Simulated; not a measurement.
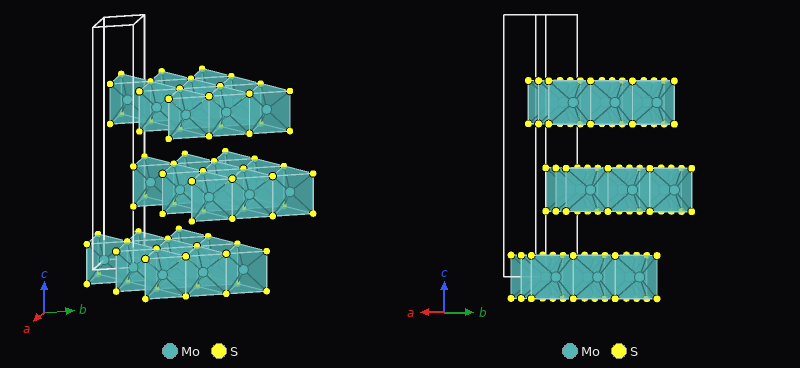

Polyhedra are drawn about Mo (bonds: Mo–S below 2.7 Å); other atoms are plain spheres. Two views of the same piece.

MoS2 (space group R3m, No. 160): coordinates from a relaxation with DFT PBEsol, scalar-relativistic, plane waves, PAW.

What figure surrounds each Mo atom, and what does it share with the other drawn polyhedra?

Answer. Mo: MoS6 trigonal prism, sharing edges with six neighbours.

How do these polyhedra hang together as a whole?

Answer. They form layers of edge-sharing trigonal prisms parallel to (001).

Cost: a run of the PBEsol cell relaxation behind this took 5.3 min of wall time on one thread of Intel Xeon at 2.5 GHz (Skylake/Cascade Lake). Shared host; development build.
